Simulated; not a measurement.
## C8H: geometry relaxation (part 1 of 4)

System: C8H (slab, 9 atoms in the cell).
Method: DFT, PBE, dispersion d3bj, plane waves, PAW, no spin polarisation.

The structure derives from a Materials Project entry. Some settings of this run were made unusual or wrong on purpose. The input holds or restrains some coordinates.

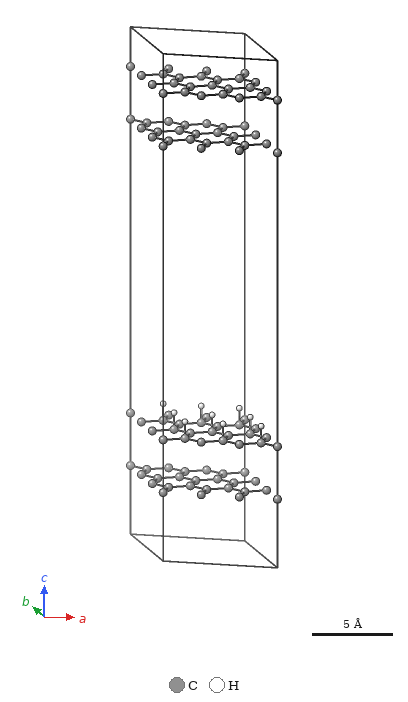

The starting structure (ball-and-stick view of the 3 × 3 repeat of the cell, with the vacuum cut short, seen slightly off an axis). An atom can appear more than once, as a periodic image.

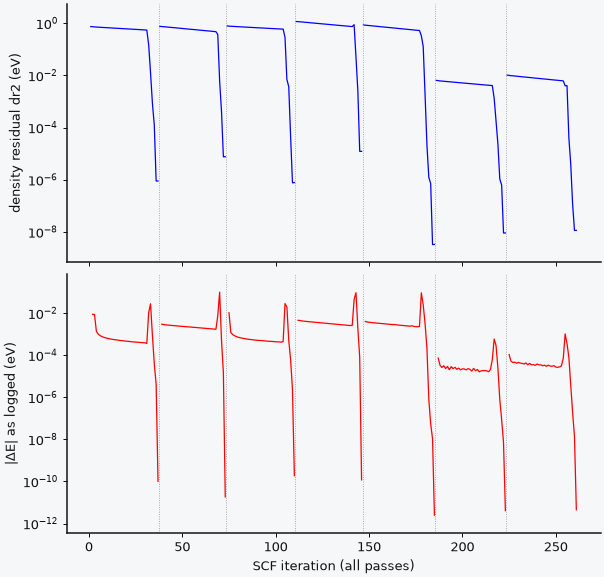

Convergence of the self-consistent field: density residual dr2 and size of the energy change against the SCF iteration. The dotted lines part the SCF passes of the relaxation: geometry steps, rejected trials and re-solves on a re-selected basis. The 7 passes take 36 to 39 iterations each, 261 in all.

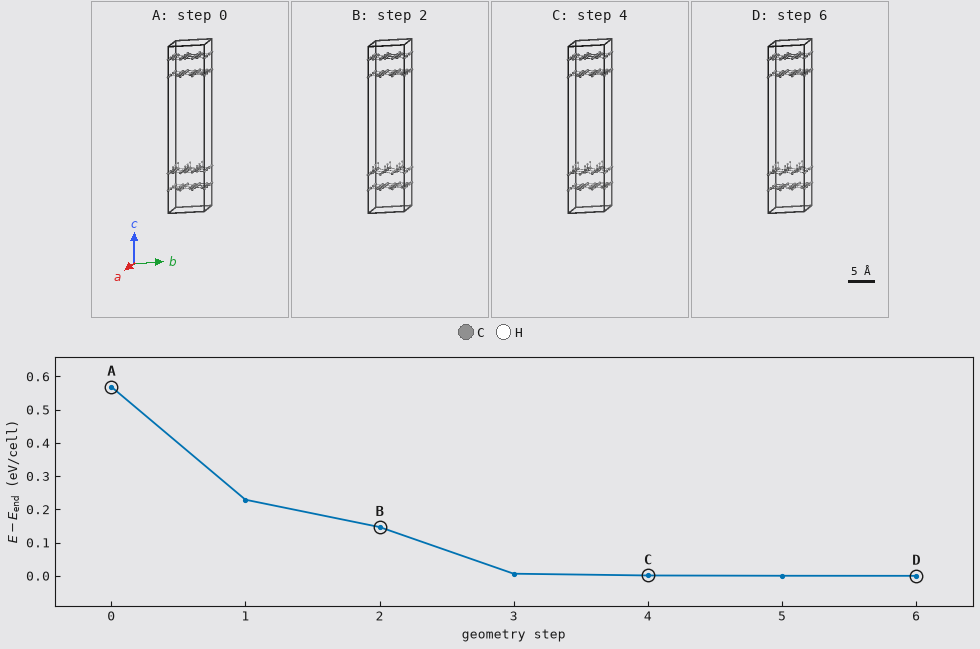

Frames of the restrained relaxation (ball-and-stick view of the 3 × 3 repeat of the cell, with the vacuum cut short, seen slightly off an axis) above the curves, on which the letters mark them (the first geometry is step 0 here and step 1 in the log).

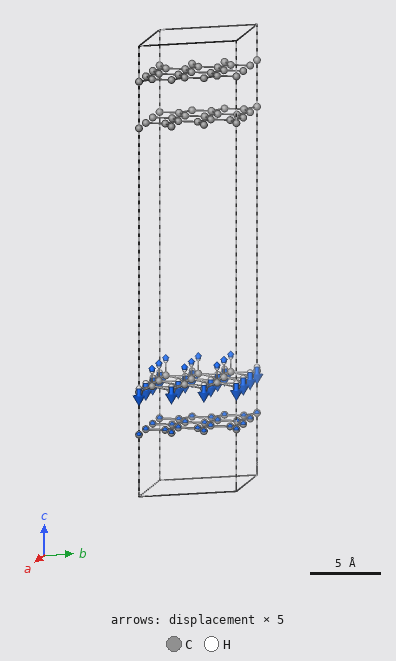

Start (faint) and end (solid) with the displacements as blue arrows, magnified 5 times (ball-and-stick view of the 3 × 3 repeat of the cell, with the vacuum cut short, seen slightly off an axis). After 6 geometry steps the energy has fallen by 0.569 eV per cell of the calculation. The largest force component goes from 3 to 0.011 eV/Å. The largest move is that of C7, 0.26 Å. Largest moves by element: C 0.26 Å, H 0.10 Å. The cell doesn't change. Among the contacts that change: C8–H9 1.080 → 1.176 Å, C7–C8 1.423 → 1.447 Å. Among the angles that change: C7–C8–H9 90.0° → 100.5°, C7–C8–C7 120.0° → 116.8°. (Atoms are counted from 1 in the order of the input.)

These pictures come from the run below.

Input
```yaml
crystal:
  lattice:
    - [2.4652678656, 0.0, 0.0]
    - [-1.2326339328, 2.1349845987, 0.0]
    - [0.0, 0.0, 46.3276891475]
  atoms:
    - { symbol: C, position: [0.0, 0.0, 0.1834861472] }
    - { symbol: C, position: [0.3333333333, 0.6666666667, 0.1834755878] }
    - { symbol: C, position: [0.0, 0.0, 0.2569717592] }
    - { symbol: C, position: [0.6666666667, 0.3333333333, 0.2569823185] }
    - { symbol: C, position: [0.3333333333, 0.6666666667, 0.699846955] }
    - { symbol: C, position: [0.0, 0.0, 0.6998575143] }
    - { symbol: C, position: [0.0, 0.0, 0.7733431263] }
    - { symbol: C, position: [0.6666666667, 0.3333333333, 0.7733536856] }
    - { symbol: H, position: [0.6666666667, 0.3333333333, 0.796665878] }
basis:
  ecutwfc: 420
kpoints:
  mp_grid: { grid: [12, 12, 1] }
hamiltonian:
  xc: pbe
  dispersion: d3bj
scf:
  occupations: { method: gaussian, width: 0.1 }
  mixing: { algorithm: anderson, beta: 0.005, ndim: 1 }
  max_iter: 75
output:
  forces: true
  eigenvalues: true
relax:
  adjacent_minimum: "off"
  f_tol: 0.03
  max_steps: 70
  constraints: [{ sites: [0, 1, 2, 3] }]
efield:
  axis: 3
  dipole_correction: true
  ramp_width: 0.04
```

Launched with:
```bash
dft run input.yaml --threads 2 --pin off --max-ram 5120MiB --backend cpu --events-out ev --progress --plain --runs-dir out
```

Log
```
The last accepted step is kept in [file] (removed where the run ends without a failure and the disk answers)
Engine: dft, x86_64-unknown-linux-gnu
Pseudopotentials: kind: paw
Pseudopotential: C, paw, valence charge 4, recommended cutoff 420 eV (normal), C.paw
Pseudopotential: H, paw, valence charge 1, recommended cutoff 420 eV (normal), H.paw
Functional definition: PBE
  parameter kappa = 0.804
  parameter beta = 0.06672455060314922
  exchange = pbe_x(kappa = kappa, mu = beta*pi^2/3)
  correlation = pbe_c(beta = beta)
Crystal: 9 atoms, lattice volume = 243.837 Å³
Basis set: ecut = 420 eV, 4589 PW (Γ), exchange–correlation on 36×36×640 points (8 copies of the dense FFT grid, shifted against one another)
Bands: 26, of which v1, the nominal top of the filled ones, is band 17 counted from 1 (16 counted from 0)
Symmetry: 6 space group operations
Space group: P3m1 (ITA 156), of the structure as read, at distance tolerance 6.2e-5 Å
k-points: 19 of 144 (time reversal used)
Non-local potential: C, projectors of the file, l = 0: 2, l = 1: 2, l = 2: 1
Non-local potential: H, projectors of the file, l = 0: 2, l = 1: 1
PAW form: soft (Blöchl's): semilocal exchange-correlation on the pseudo side does not see the compensation charge
PAW one-centre angular grid: C, 110 points (default); XC on 64 Gauss nodes
PAW one-centre angular grid: H, 110 points (default); XC on 64 Gauss nodes
Initial density: superposition of atomic densities (neutral atoms: chi_scale 0, normalization atom), corrected by the library's trained network
Initial wavefunctions: pseudopotential atomic-orbital guess
Functional: x = pbe(κ = 0.804, μ = 0.2195149727645171), c = pbe(β = 0.06672455060314922)
SCF iter   1: F=—  HF=-2021.936688 eV  |F-HF|=—  |Δ(HF+E_count)|=         —  Δρ=6.20e-3  dr2=7.47e-1  ethr=1.77e-3  p=0.015 e·Å  D=1.09e-2 V/Å  ΔV_dip=-0.51 eV  dr2_dipole=3.06e-1  V_vac-E_F(+/−)=3.72/4.23 eV  ⟨swp⟩=10.8  Hψ=3343  notcnv=0  defer=7
efield: sawtooth ramp at fractional position 0.4584 (placed from the atoms, in the widest stretch of the axis that holds none; the zero of the levels goes with the place), width 0.0400; the density the first Hamiltonian is built on has a dipole p = 0.015 e·Å; the dipole correction subtracts the counter field D = 1.09e-2 V/Å, which shifts the + side's vacuum level by -0.51 eV against the − side's; the planar-averaged density in the ramp window peaks in size at 2.8e-6 e/Å³
preconditioner: auto → LDOS  [metal: Δε(μ)=0.076 eV  Ē_g=15.231 eV  σ=0.100 eV  W_gap=0.36  n_scr=28 (ndim 1)  ℏωp=13.7 eV  f_vac=0.672  D(μ)=1.10/eV (n_scr^D=12)  β=0.005 kept]
SCF iter   2: F=—  HF=-2021.927798 eV  |F-HF|=—  |Δ(HF+E_count)|=   8.89e-3  Δρ=6.19e-3  dr2=7.42e-1  ethr=1.77e-3  p=0.010 e·Å  D=7.30e-3 V/Å  ΔV_dip=-0.34 eV  dr2_dipole=3.00e-1  V_vac-E_F(+/−)=3.89/4.23 eV  ⟨swp⟩=1.1  Hψ=648  notcnv=0  defer=10
SCF iter   3: F=—  HF=-2021.919069 eV  |F-HF|=—  |Δ(HF+E_count)|=   8.73e-3  Δρ=6.16e-3  dr2=7.27e-1  ethr=1.77e-3  p=0.005 e·Å  D=3.72e-3 V/Å  ΔV_dip=-0.17 eV  dr2_dipole=2.91e-1  V_vac-E_F(+/−)=4.05/4.22 eV  ⟨swp⟩=1.0  Hψ=434  notcnv=0  defer=10
SCF iter   4: F=—  HF=-2021.917690 eV  |F-HF|=—  |Δ(HF+E_count)|=   1.38e-3  Δρ=6.13e-3  dr2=7.19e-1  ethr=1.77e-3  p=0.004 e·Å  D=3.32e-3 V/Å  ΔV_dip=-0.15 eV  dr2_dipole=2.87e-1  V_vac-E_F(+/−)=4.07/4.22 eV  ⟨swp⟩=1.0  Hψ=434  notcnv=0  defer=10
SCF iter   5: F=—  HF=-2021.916681 eV  |F-HF|=—  |Δ(HF+E_count)|=   1.01e-3  Δρ=6.10e-3  dr2=7.12e-1  ethr=1.77e-3  p=0.004 e·Å  D=3.08e-3 V/Å  ΔV_dip=-0.14 eV  dr2_dipole=2.83e-1  V_vac-E_F(+/−)=4.08/4.22 eV  ⟨swp⟩=1.0  Hψ=434  notcnv=0  defer=10
SCF iter   6: F=—  HF=-2021.915816 eV  |F-HF|=—  |Δ(HF+E_count)|=   8.65e-4  Δρ=6.07e-3  dr2=7.04e-1  ethr=1.77e-3  p=0.004 e·Å  D=2.90e-3 V/Å  ΔV_dip=-0.13 eV  dr2_dipole=2.79e-1  V_vac-E_F(+/−)=4.08/4.22 eV  ⟨swp⟩=1.0  Hψ=434  notcnv=0  defer=10
SCF iter   7: F=—  HF=-2021.915041 eV  |F-HF|=—  |Δ(HF+E_count)|=   7.76e-4  Δρ=6.03e-3  dr2=6.97e-1  ethr=1.77e-3  p=0.004 e·Å  D=2.76e-3 V/Å  ΔV_dip=-0.13 eV  dr2_dipole=2.75e-1  V_vac-E_F(+/−)=4.09/4.22 eV  ⟨swp⟩=1.0  Hψ=434  notcnv=0  defer=10
SCF iter   8: F=—  HF=-2021.914325 eV  |F-HF|=—  |Δ(HF+E_count)|=   7.16e-4  Δρ=6.00e-3  dr2=6.90e-1  ethr=1.77e-3  p=0.004 e·Å  D=2.64e-3 V/Å  ΔV_dip=-0.12 eV  dr2_dipole=2.72e-1  V_vac-E_F(+/−)=4.09/4.22 eV  ⟨swp⟩=1.0  Hψ=434  notcnv=0  defer=10
SCF iter   9: F=—  HF=-2021.913651 eV  |F-HF|=—  |Δ(HF+E_count)|=   6.74e-4  Δρ=5.97e-3  dr2=6.84e-1  ethr=1.77e-3  p=0.003 e·Å  D=2.53e-3 V/Å  ΔV_dip=-0.12 eV  dr2_dipole=2.69e-1  V_vac-E_F(+/−)=4.10/4.21 eV  ⟨swp⟩=1.0  Hψ=434  notcnv=0  defer=10
SCF iter  10: F=—  HF=-2021.913017 eV  |F-HF|=—  |Δ(HF+E_count)|=   6.35e-4  Δρ=5.94e-3  dr2=6.77e-1  ethr=1.77e-3  p=0.003 e·Å  D=2.43e-3 V/Å  ΔV_dip=-0.11 eV  dr2_dipole=2.65e-1  V_vac-E_F(+/−)=4.10/4.21 eV  ⟨swp⟩=1.0  Hψ=434  notcnv=0  defer=10
SCF iter  11: F=—  HF=-2021.912405 eV  |F-HF|=—  |Δ(HF+E_count)|=   6.11e-4  Δρ=5.91e-3  dr2=6.70e-1  ethr=1.77e-3  p=0.003 e·Å  D=2.34e-3 V/Å  ΔV_dip=-0.11 eV  dr2_dipole=2.62e-1  V_vac-E_F(+/−)=4.10/4.21 eV  ⟨swp⟩=1.0  Hψ=434  notcnv=0  defer=10
SCF iter  12: F=—  HF=-2021.911818 eV  |F-HF|=—  |Δ(HF+E_count)|=   5.87e-4  Δρ=5.88e-3  dr2=6.64e-1  ethr=1.77e-3  p=0.003 e·Å  D=2.26e-3 V/Å  ΔV_dip=-0.10 eV  dr2_dipole=2.59e-1  V_vac-E_F(+/−)=4.10/4.21 eV  ⟨swp⟩=1.0  Hψ=434  notcnv=0  defer=10
SCF iter  13: F=—  HF=-2021.911250 eV  |F-HF|=—  |Δ(HF+E_count)|=   5.68e-4  Δρ=5.85e-3  dr2=6.57e-1  ethr=1.77e-3  p=0.003 e·Å  D=2.19e-3 V/Å  ΔV_dip=-0.10 eV  dr2_dipole=2.55e-1  V_vac-E_F(+/−)=4.11/4.21 eV  ⟨swp⟩=1.0  Hψ=434  notcnv=0  defer=10
SCF iter  14: F=—  HF=-2021.910702 eV  |F-HF|=—  |Δ(HF+E_count)|=   5.48e-4  Δρ=5.82e-3  dr2=6.51e-1  ethr=1.77e-3  p=0.003 e·Å  D=2.12e-3 V/Å  ΔV_dip=-0.10 eV  dr2_dipole=2.52e-1  V_vac-E_F(+/−)=4.11/4.21 eV  ⟨swp⟩=1.0  Hψ=434  notcnv=0  defer=10
SCF iter  15: F=—  HF=-2021.910164 eV  |F-HF|=—  |Δ(HF+E_count)|=   5.38e-4  Δρ=5.79e-3  dr2=6.44e-1  ethr=1.77e-3  p=0.003 e·Å  D=2.05e-3 V/Å  ΔV_dip=-0.10 eV  dr2_dipole=2.49e-1  V_vac-E_F(+/−)=4.11/4.21 eV  ⟨swp⟩=1.0  Hψ=434  notcnv=0  defer=10
SCF iter  16: F=—  HF=-2021.909647 eV  |F-HF|=—  |Δ(HF+E_count)|=   5.16e-4  Δρ=5.76e-3  dr2=6.38e-1  ethr=1.77e-3  p=0.003 e·Å  D=1.99e-3 V/Å  ΔV_dip=-0.09 eV  dr2_dipole=2.46e-1  V_vac-E_F(+/−)=4.11/4.20 eV  ⟨swp⟩=1.0  Hψ=434  notcnv=0  defer=10
SCF iter  17: F=—  HF=-2021.909144 eV  |F-HF|=—  |Δ(HF+E_count)|=   5.03e-4  Δρ=5.73e-3  dr2=6.32e-1  ethr=1.77e-3  p=0.003 e·Å  D=1.93e-3 V/Å  ΔV_dip=-0.09 eV  dr2_dipole=2.43e-1  V_vac-E_F(+/−)=4.11/4.20 eV  ⟨swp⟩=1.0  Hψ=443  notcnv=0  defer=11
SCF iter  18: F=—  HF=-2021.908650 eV  |F-HF|=—  |Δ(HF+E_count)|=   4.95e-4  Δρ=5.70e-3  dr2=6.26e-1  ethr=1.77e-3  p=0.003 e·Å  D=1.88e-3 V/Å  ΔV_dip=-0.09 eV  dr2_dipole=2.40e-1  V_vac-E_F(+/−)=4.11/4.20 eV  ⟨swp⟩=1.0  Hψ=434  notcnv=0  defer=11
SCF iter  19: F=—  HF=-2021.908168 eV  |F-HF|=—  |Δ(HF+E_count)|=   4.82e-4  Δρ=5.67e-3  dr2=6.20e-1  ethr=1.77e-3  p=0.002 e·Å  D=1.83e-3 V/Å  ΔV_dip=-0.08 eV  dr2_dipole=2.37e-1  V_vac-E_F(+/−)=4.12/4.20 eV  ⟨swp⟩=1.0  Hψ=434  notcnv=0  defer=11
SCF iter  20: F=—  HF=-2021.907698 eV  |F-HF|=—  |Δ(HF+E_count)|=   4.70e-4  Δρ=5.64e-3  dr2=6.14e-1  ethr=1.77e-3  p=0.002 e·Å  D=1.77e-3 V/Å  ΔV_dip=-0.08 eV  dr2_dipole=2.34e-1  V_vac-E_F(+/−)=4.12/4.20 eV  ⟨swp⟩=1.0  Hψ=434  notcnv=0  defer=11
SCF iter  21: F=—  HF=-2021.907237 eV  |F-HF|=—  |Δ(HF+E_count)|=   4.61e-4  Δρ=5.61e-3  dr2=6.08e-1  ethr=1.77e-3  p=0.002 e·Å  D=1.73e-3 V/Å  ΔV_dip=-0.08 eV  dr2_dipole=2.31e-1  V_vac-E_F(+/−)=4.12/4.20 eV  ⟨swp⟩=1.0  Hψ=434  notcnv=0  defer=11
SCF iter  22: F=—  HF=-2021.906785 eV  |F-HF|=—  |Δ(HF+E_count)|=   4.51e-4  Δρ=5.59e-3  dr2=6.02e-1  ethr=1.77e-3  p=0.002 e·Å  D=1.68e-3 V/Å  ΔV_dip=-0.08 eV  dr2_dipole=2.28e-1  V_vac-E_F(+/−)=4.12/4.20 eV  ⟨swp⟩=1.0  Hψ=456  notcnv=0  defer=12
SCF iter  23: F=—  HF=-2021.906347 eV  |F-HF|=—  |Δ(HF+E_count)|=   4.38e-4  Δρ=5.56e-3  dr2=5.96e-1  ethr=1.77e-3  p=0.002 e·Å  D=1.63e-3 V/Å  ΔV_dip=-0.08 eV  dr2_dipole=2.25e-1  V_vac-E_F(+/−)=4.12/4.19 eV  ⟨swp⟩=1.0  Hψ=455  notcnv=0  defer=12
SCF iter  24: F=—  HF=-2021.905912 eV  |F-HF|=—  |Δ(HF+E_count)|=   4.35e-4  Δρ=5.53e-3  dr2=5.90e-1  ethr=1.77e-3  p=0.002 e·Å  D=1.59e-3 V/Å  ΔV_dip=-0.07 eV  dr2_dipole=2.22e-1  V_vac-E_F(+/−)=4.12/4.19 eV  ⟨swp⟩=1.0  Hψ=465  notcnv=0  defer=14
SCF iter  25: F=—  HF=-2021.905490 eV  |F-HF|=—  |Δ(HF+E_count)|=   4.22e-4  Δρ=5.50e-3  dr2=5.84e-1  ethr=1.77e-3  p=0.002 e·Å  D=1.55e-3 V/Å  ΔV_dip=-0.07 eV  dr2_dipole=2.20e-1  V_vac-E_F(+/−)=4.12/4.19 eV  ⟨swp⟩=1.0  Hψ=473  notcnv=0  defer=16
SCF iter  26: F=—  HF=-2021.905071 eV  |F-HF|=—  |Δ(HF+E_count)|=   4.19e-4  Δρ=5.48e-3  dr2=5.79e-1  ethr=1.77e-3  p=0.002 e·Å  D=1.51e-3 V/Å  ΔV_dip=-0.07 eV  dr2_dipole=2.17e-1  V_vac-E_F(+/−)=4.12/4.19 eV  ⟨swp⟩=1.0  Hψ=468  notcnv=0  defer=17
SCF iter  27: F=—  HF=-2021.904661 eV  |F-HF|=—  |Δ(HF+E_count)|=   4.10e-4  Δρ=5.45e-3  dr2=5.73e-1  ethr=1.75e-3  p=0.002 e·Å  D=1.47e-3 V/Å  ΔV_dip=-0.07 eV  dr2_dipole=2.14e-1  V_vac-E_F(+/−)=4.12/4.19 eV  ⟨swp⟩=1.0  Hψ=438  notcnv=0  defer=17
SCF iter  28: F=—  HF=-2021.904259 eV  |F-HF|=—  |Δ(HF+E_count)|=   4.02e-4  Δρ=5.42e-3  dr2=5.68e-1  ethr=1.74e-3  p=0.002 e·Å  D=1.43e-3 V/Å  ΔV_dip=-0.07 eV  dr2_dipole=2.11e-1  V_vac-E_F(+/−)=4.12/4.19 eV  ⟨swp⟩=1.0  Hψ=429  notcnv=0  defer=17
SCF iter  29: F=—  HF=-2021.903863 eV  |F-HF|=—  |Δ(HF+E_count)|=   3.97e-4  Δρ=5.40e-3  dr2=5.62e-1  ethr=1.72e-3  p=0.002 e·Å  D=1.39e-3 V/Å  ΔV_dip=-0.06 eV  dr2_dipole=2.09e-1  V_vac-E_F(+/−)=4.12/4.19 eV  ⟨swp⟩=1.0  Hψ=429  notcnv=0  defer=17
SCF iter  30: F=—  HF=-2021.903470 eV  |F-HF|=—  |Δ(HF+E_count)|=   3.93e-4  Δρ=5.37e-3  dr2=5.57e-1  ethr=1.70e-3  p=0.002 e·Å  D=1.35e-3 V/Å  ΔV_dip=-0.06 eV  dr2_dipole=2.06e-1  V_vac-E_F(+/−)=4.12/4.19 eV  ⟨swp⟩=1.0  Hψ=442  notcnv=0  defer=17
SCF iter  31: F=—  HF=-2021.903106 eV  |F-HF|=—  |Δ(HF+E_count)|=   3.64e-4  Δρ=5.34e-3  dr2=5.51e-1  ethr=3.03e-6  p=0.002 e·Å  D=1.32e-3 V/Å  ΔV_dip=-0.06 eV  dr2_dipole=2.03e-1  V_vac-E_F(+/−)=4.12/4.18 eV  ⟨swp⟩=15.3  Hψ=2419  notcnv=0
Mixer restart at iter 31: flushing history
iteration 31: the SCF's residuals had fallen too slowly under its mixing. It goes on by minimising its free energy, and can end on another state than longer mixing would; under `scf.algorithm: density_mixing` no SCF does so, but by `scf.convergence.dm_fallback`
SCF iter  32: F=—  HF=-2021.892309 eV  |F-HF|=—  |Δ(HF+E_count)|=   1.08e-2  Δρ=3.22e-3  dr2=1.50e-1  ethr=3.03e-6  p=-0.012 e·Å  D=-8.62e-3 V/Å  ΔV_dip=0.40 eV  dr2_dipole=2.51e-2  V_vac-E_F(+/−)=4.18/3.78 eV  ⟨swp⟩=13.1  Hψ=5202  notcnv=0
SCF iter  33: F=—  HF=-2021.864140 eV  |F-HF|=—  |Δ(HF+E_count)|=   2.82e-2  Δρ=6.51e-4  dr2=1.25e-2  ethr=3.03e-6  p=0.001 e·Å  D=7.08e-4 V/Å  ΔV_dip=-0.03 eV  dr2_dipole=1.12e-2  V_vac-E_F(+/−)=4.25/4.29 eV  ⟨swp⟩=12.4  Hψ=3792  notcnv=0
SCF iter  34: F=—  HF=-2021.863262 eV  |F-HF|=—  |Δ(HF+E_count)|=   8.78e-4  Δρ=1.50e-4  dr2=8.58e-4  ethr=3.03e-6  p=-0.003 e·Å  D=-2.26e-3 V/Å  ΔV_dip=0.10 eV  dr2_dipole=8.48e-4  V_vac-E_F(+/−)=4.27/4.17 eV  ⟨swp⟩=9.2  Hψ=3207  notcnv=0
SCF iter  35: F=—  HF=-2021.863222 eV  |F-HF|=—  |Δ(HF+E_count)|=   4.02e-5  Δρ=4.46e-5  dr2=1.28e-4  ethr=2.60e-6  p=-0.003 e·Å  D=-1.96e-3 V/Å  ΔV_dip=0.09 eV  dr2_dipole=1.50e-4  V_vac-E_F(+/−)=4.28/4.19 eV  ⟨swp⟩=6.1  Hψ=2363  notcnv=0
SCF iter  36: F=-2021.863216 eV  HF=-2021.863217 eV  |F-HF|=1.55e-6  |Δ(HF+E_count)|=   4.31e-6  Δρ=8.41e-6  dr2=8.99e-7  ethr=6.82e-8  p=-0.002 e·Å  D=-1.79e-3 V/Å  ΔV_dip=0.08 eV  dr2_dipole=7.00e-7  V_vac-E_F(+/−)=4.27/4.19 eV  ⟨swp⟩=5.2  Hψ=1865  notcnv=0
SCF iter  37: F=-2021.863216 eV  HF=-2021.863217 eV  |F-HF|=1.53e-6  |Δ(HF+E_count)|=  1.02e-10  Δρ=8.46e-6  dr2=8.94e-7  ethr=2.72e-9  p=-0.002 e·Å  D=-1.79e-3 V/Å  ΔV_dip=0.08 eV  dr2_dipole=6.91e-7  V_vac-E_F(+/−)=4.27/4.19 eV  ⟨swp⟩=1.8  Hψ=1471  notcnv=0
SCF 1 converged in 37 iterations: F = -2021.863216 eV  dr2 = 8.94e-7
  greatest PAW one-centre occupation: 0.680 electrons in one spin orbital (limit 2), on the C atom at site 7 (counted from 0), in its partial waves of l = 0
```

Timing: the run behind this (9 atoms in its input) took 2 min (wall time) on 2 threads of Intel Xeon 6975P-C (Granite Rapids), with a peak memory of 0.63 GiB. The host was shared with other jobs. The program was a development build.
